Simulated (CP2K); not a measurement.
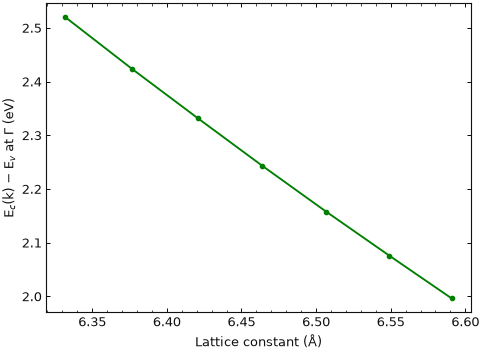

Lowest conduction level at Γ, counted from the valence-band top at Γ.

System: zincblende MgTe, space group F-43m (No. 216), 2 atoms in the primitive cell. The cell is scaled uniformly. Method: PBE, POTENTIAL_UZH Te GTH-PBE-q6, Mg GTH-PBE-q10; TZVP-MOLOPT-PBE-GTH basis, no spin polarisation, no spin-orbit coupling, 7×7×7 k mesh (CP2K 2026.2).

How does this level move from a = 6.332 Å to a = 6.591 Å?

Answer. Γ falls by 0.52 eV.

What is the deformation potential dE/d ln V?

Answer. A straight line against ln V has a slope of −4.4 eV at Γ.

The values:
| cell | Γ (eV) |
| --- | --- |
| a = 6.332 Å | 2.52 |
| a = 6.377 Å | 2.42 |
| a = 6.421 Å | 2.33 |
| a = 6.464 Å | 2.24 |
| a = 6.507 Å | 2.16 |
| a = 6.549 Å | 2.08 |
| a = 6.591 Å | 2.00 |

The basis of atomic orbitals isn't converged, which shifts gaps and empty levels. Spin-orbit coupling is left out, which matters for Te. LDA, GGA and most meta-GGA functionals understate gaps. The usual form of MgTe is wurtzite or NiAs-type.

Wall-clock times with 2 atoms in the input: PBE single point (6 runs), 17 to 21 s each on one thread of Arm Neoverse V1; PBE band structure, 29 s on one thread of AMD EPYC 7R43 (Zen 3). The times give a sense of scale, and aren't a controlled comparison. The hosts were shared with other jobs.
